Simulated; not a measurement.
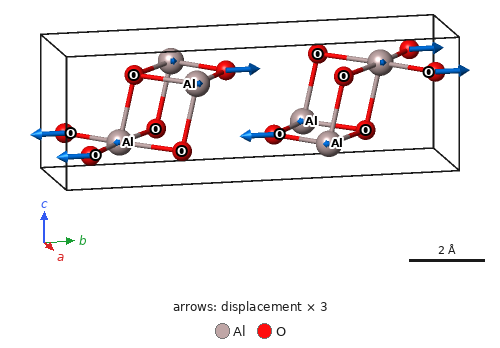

A relaxation of crystalline AlO₂ (set up in Cmcm). The starting structure is drawn; blue arrows show the displacements (the part carried along by the change of the cell is left out), magnified 3 times.

A ball-and-stick model of the conventional cell (2 times the calculation's cell), seen slightly off an axis. Lengths and directions refer to the drawn axes.

The run lets cell and atoms move.

These are results of Kohn-Sham DFT of a periodic cell, r2SCAN, built-in PAW, not measurements.

Input
```yaml
crystal:
  lattice:
    - [1.488162, -5.402833, 0.0]
    - [1.488162, 5.402833, 0.0]
    - [0.0, 0.0, 3.646612]
  atoms:
    - { symbol: Al, position: [0.668133, 0.331867, 0.75] }
    - { symbol: Al, position: [0.331867, 0.668133, 0.25] }
    - { symbol: O, position: [0.061072, 0.938928, 0.75] }
    - { symbol: O, position: [0.938928, 0.061072, 0.25] }
    - { symbol: O, position: [0.294184, 0.705816, 0.75] }
    - { symbol: O, position: [0.705816, 0.294184, 0.25] }
hamiltonian:
  xc: r2scan
  pseudopotentials: { kind: paw }
kpoints:
  mp_grid: { grid: [9, 9, 7] }
scf:
  occupations: { method: fermi_dirac, width: 0.05 }
output:
  forces: true
  stress: true
  eigenvalues: true
  write_density: true
  write_potential: true
  elf: true
  volumetric_format: npy
relax:
  f_tol: 0.01
  max_steps: 40
  cell: { stress_tol: 0.05 }
```

Run as
```bash
dft run input.yaml --threads 2 --pin off --max-ram 5632MiB --backend cpu --events-out ev --progress --plain --runs-dir out
```

Atoms of which element are displaced furthest, and by how much?

Answer. Oxygen: up to 0.32 Å, against 0.06 Å for aluminium.

What happened in the run?

Answer. After 8 accepted moves (11 points after the start) the energy has fallen by 165 meV per atom. Largest force component: 0.79 eV/Å at the start, 0.0013 eV/Å at the end. Pressure: −7.40 GPa at the start and −0.01 GPa at the end. The line search rejected the trial step at point 7 of the run, counted from 0. At 2 points the geometry stayed and the basis and grid were re-selected for the new cell (energy shift of 0.8 meV per atom at most each time). The largest moves relative to the cell, 0.32 Å, are those of O atoms. Largest moves by element: O 0.32 Å, Al 0.06 Å. The drawn cell changes as follows: a 2.976 → 2.904 Å (−2.4 %), b 10.806 → 9.831 Å (−9.0 %), c 3.647 → 3.592 Å (−1.5 %); the volume changes by −12.6 %. Among the contacts that change: Al–O 1.885 → 1.957 Å, Al–O 2.017 → 1.953 Å, Al–O 1.868 → 1.844 Å. Bond angles that change, for instance: O–Al–O 104.3° → 95.8°, Al–O–Al 104.3° → 95.8°, O–Al–O 175.4° → 179.9°. The space group stays Cmcm (No. 63). Cost: 91 s on 2 threads of Arm Neoverse V2 (shared host), peak memory 0.68 GiB.
